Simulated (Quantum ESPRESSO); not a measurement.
# A series of single points on CeO2

System: CeO2 (3 atoms in the cell).
Method: Kohn-Sham DFT of a periodic cell, PBEsol, SSSP 1.3 efficiency PBE, spin-polarised (Quantum ESPRESSO 7.5).

The 7 runs differ only in the geometry, by an even scaling of the cell at fixed fractional positions. The structure derives from an entry of the Crystallography Open Database.

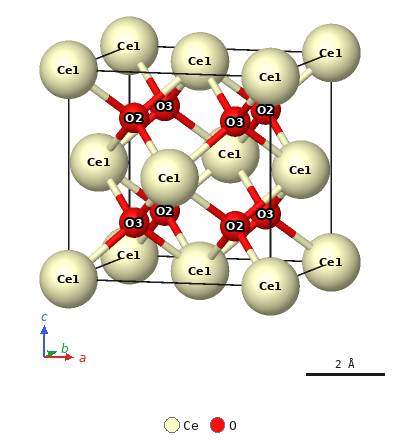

Figure 1. The structure of run 4 (ball-and-stick view of the cell 4 times as large as that of the calculation, set on its symmetry axes, seen slightly off an axis; atoms are numbered from 1 in the order of the input). An atom can appear more than once, as a periodic image.

### The input of run 4
```
&CONTROL
  calculation = 'scf'
  prefix = 'pwscf'
  outdir = './tmp'
  pseudo_dir = './pseudo'
  tprnfor = .true.
  tstress = .true.
  disk_io = 'low'
/
&SYSTEM
  ibrav = 0
  nat = 3
  ntyp = 2
  ecutwfc = 55
  ecutrho = 440
  nbnd = 22
  input_dft = 'pbesol'
  occupations = 'smearing'
  smearing = 'fd'
  degauss = 0.00367493
  nspin = 2
  starting_magnetization(1) = 0.0833
  starting_magnetization(2) = 0
/
&ELECTRONS
  conv_thr = 6d-10
  electron_maxstep = 120
  mixing_beta = 0.3
/
ATOMIC_SPECIES
Ce   140.1160 Ce.paw.z_12.atompaw.wentzcovitch.v1.2.upf
O     15.9990 O.pbe-n-kjpaw_psl.0.1.UPF
CELL_PARAMETERS angstrom
   0.0000000000    2.7036500000    2.7036500000
   2.7036500000    0.0000000000    2.7036500000
   2.7036500000    2.7036500000    0.0000000000
ATOMIC_POSITIONS crystal
Ce     0.0000000000    0.0000000000    0.0000000000
O      0.7500000000    0.7500000000    0.7500000000
O      0.2500000000    0.2500000000    0.2500000000
K_POINTS automatic
9 9 9 0 0 0
```

### File pp_density.in of run 4
```
&INPUTPP
  prefix = 'pwscf'
  outdir = './tmp'
  filplot = 'density.dat'
  plot_num = 0
/
&PLOT
  nfile = 1
  filepp(1) = 'density.dat'
  iflag = 3
  output_format = 6
  fileout = 'density.cube'
/
```

### File pp_potential.in of run 4
```
&INPUTPP
  prefix = 'pwscf'
  outdir = './tmp'
  filplot = 'potential.dat'
  plot_num = 11
/
&PLOT
  nfile = 1
  filepp(1) = 'potential.dat'
  iflag = 3
  output_format = 6
  fileout = 'potential.cube'
/
```

### File pp_spin.in of run 4
```
&INPUTPP
  prefix = 'pwscf'
  outdir = './tmp'
  filplot = 'spin.dat'
  plot_num = 6
/
&PLOT
  nfile = 1
  filepp(1) = 'spin.dat'
  iflag = 3
  output_format = 6
  fileout = 'spin.cube'
/
```

Command:
```bash
OMP_NUM_THREADS=1 mpirun -n 2 pw.x -nk 2 -in pw.in > pw.out
OMP_NUM_THREADS=1 mpirun -n 1 pp.x -in pp_density.in > pp_density.out
OMP_NUM_THREADS=1 mpirun -n 1 pp.x -in pp_potential.in > pp_potential.out
OMP_NUM_THREADS=1 mpirun -n 1 pp.x -in pp_spin.in > pp_spin.out
```

Lattice vectors (Å) and fractional positions of run 4:
```
   0.000000    2.703650    2.703650
   2.703650    0.000000    2.703650
   2.703650    2.703650    0.000000
Ce  0.000000  0.000000  0.000000
O   0.750000  0.750000  0.750000
O   0.250000  0.250000  0.250000
```

Run 6 has the same physical settings and fractional positions; its lattice vectors (Å) are:
```
   0.000000    2.739228    2.739228
   2.739228    0.000000    2.739228
   2.739228    2.739228    0.000000
```

### Results, with one run withheld

```tsv
run	volume per atom (Å³)	free energy per atom, from the lowest run given (meV)	pressure (GPa)	gap on the mesh (eV)
1	12.385	31.06	13.29	2.20
2	12.648	13.14	8.27	2.14
3	12.912	3.06	3.76	2.08
4	13.175	0.00	−0.28	2.02
5	13.439	3.23	−3.89	1.96
6	13.702	?	?	?
7	13.966	26.05	−10.04	1.85
```

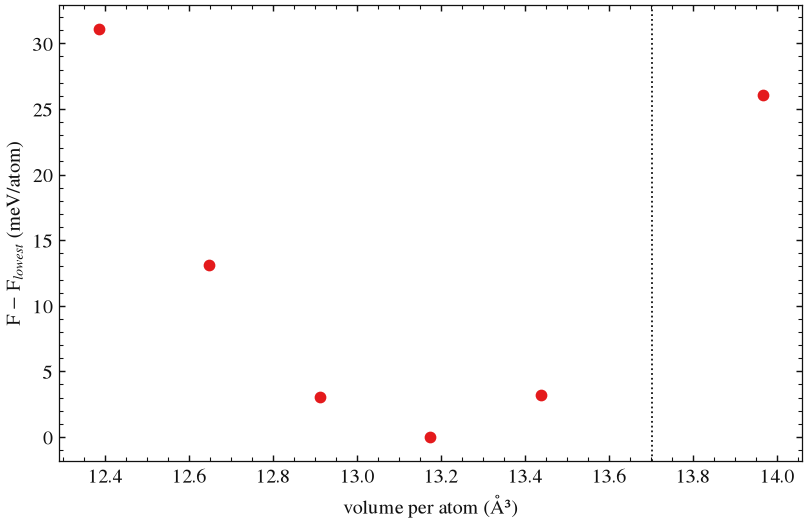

Figure 2. Free energy per atom of the runs given; the dotted line marks run 6.

Estimate the energy of run 6 from the others.

A cubic polynomial in V^(−2/3) (the Birch–Murnaghan form), fitted to the 6 runs given, misses them by at most 0.01 meV per atom. With x = V^(−2/3) − 0.18022 Å⁻², it reads F = 0.41839 + 969.66 x + 5.5308e+05 x² + 7.6531e+05 x³ (meV per atom). At run 6 it gives 12.10 meV per atom, and the run itself gives 12.12. The slope of the fit gives a pressure −dF/dV of −6.99 GPa there, and the run prints −7.14 GPa. The two needn't agree exactly: the fit is approximate, and the printed stress carries an error of its own. The fit has its minimum at 13.167 Å³ per atom, where V d²F/dV² gives 192 GPa: the bulk modulus at this level, since symmetry fixes the shape and the positions. The gap on the mesh goes, without turning, from 2.20 eV in run 1 to 1.85 eV in run 7; run 6 has 1.91 eV. These are gaps of this functional on this mesh, which can miss the band edges; they aren't the measured gap.

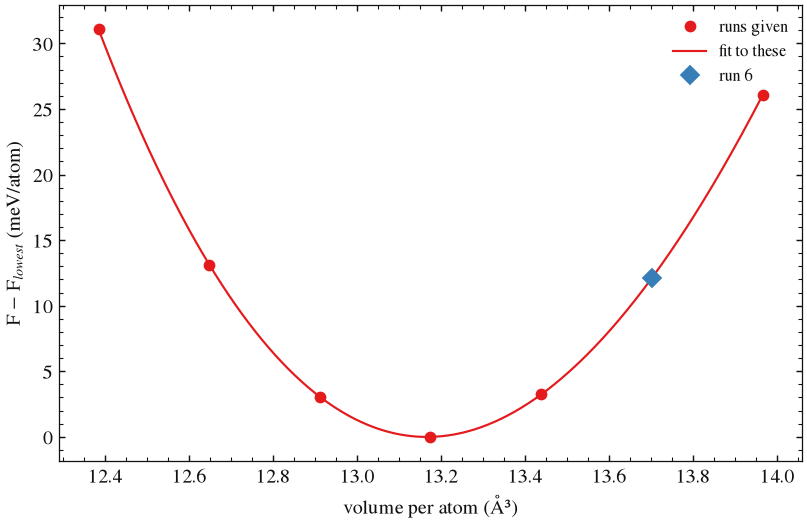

Figure 3. The fit and the withheld run.

### Some lines of the output (run 6)
```
[...]
     total energy              =    -558.23178927 Ry
     total energy              =    -558.23264079 Ry
     total energy              =    -558.23262523 Ry
     total energy              =    -558.23268957 Ry
     total energy              =    -558.23270656 Ry
     total energy              =    -558.23270921 Ry
     total energy              =    -558.23271087 Ry
     total energy              =    -558.23271093 Ry
     total energy              =    -558.23271094 Ry
     the Fermi energy is    11.1226 ev
!    total energy              =    -558.23271094 Ry
     The total energy is F=E-TS. E is the sum of the following terms:
     Computing stress (Cartesian axis) and pressure
          total   stress  (Ry/bohr**3)                   (kbar)     P=      -71.35
```

Notes: Further notes kept with the run: potentials made for another functional. Points of doubt noted for this run: potentials made for another functional. Semilocal DFT without U tends to delocalise the f electrons of such compounds and to underestimate the gap.

Time and hardware: 7 timed runs behind this (PBEsol single point; inputs of 3 atoms) needed 75 s to 2.3 min of wall time each (median 90 s), on 2 MPI ranks of Arm Neoverse V1 or Arm Neoverse V2. The hosts were shared with other jobs, which can slow a run.
